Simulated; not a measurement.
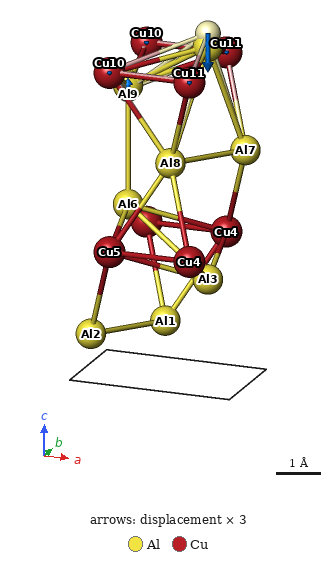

This is a constrained relaxation of a slab of composition Al$_{2}$Cu (cut from the I4/mcm phase). The starting structure is drawn faded, the final one solid; blue arrows show the displacements, 3 times their true length.

A ball-and-stick model of the cell of the calculation, outlined in the plane, without the vacuum, seen slightly off an axis.

Case: clean slab, lower half held. The slab is the (1 1 0) face of Al2Cu. 6 atoms are held fixed.

The calculation used an electronic-structure code, DFT PBEsol, scalar-relativistic, plane waves, PAW. Set-up: plane-wave cutoff 420 eV; k-point mesh 7 × 7 × 1; occupations gaussian; smearing width 0.1 eV; no spin polarisation; dipole correction; atoms relaxed in a fixed cell; force threshold 0.03 eV/Å; at most 70 steps.

> Atoms of which element are displaced furthest, and by how much?

Aluminium: up to 0.31 Å, against 0.03 Å for copper.

> What happened in the run?

An Al atom moves most: 0.31 Å along the normal (−c). By element the largest moves are Al 0.31 Å, Cu 0.03 Å. The lattice vectors keep their values. Near-neighbour distances that change, for instance: Al–Al 3.188 → 2.919 Å, Al–Al 2.862 → 2.668 Å, Al–Al 2.701 → 2.791 Å, Al–Cu 2.557 → 2.488 Å. Among the angles between lasting bonds that change: Al–Al–Al 115.0° → 129.6°, Cu–Al–Cu 145.0° → 157.2°, Al–Al–Cu 103.7° → 110.8°. Over 3 geometry steps the energy falls by 0.181 eV per cell of the calculation. The largest force component left free by the constraints goes from 0.97 to 0.0068 eV/Å.

Run time: a run of the PBEsol relaxation behind this (12 atoms in its input) took 2 min on 2 threads of Arm Neoverse V2, with a peak memory of 0.9 GiB. Launch command: `dft run input.yaml --threads 2 --pin off --max-ram 5120MiB --backend cpu --events-out ev --progress --plain --runs-dir out`. The host was shared, and the program was a development build.
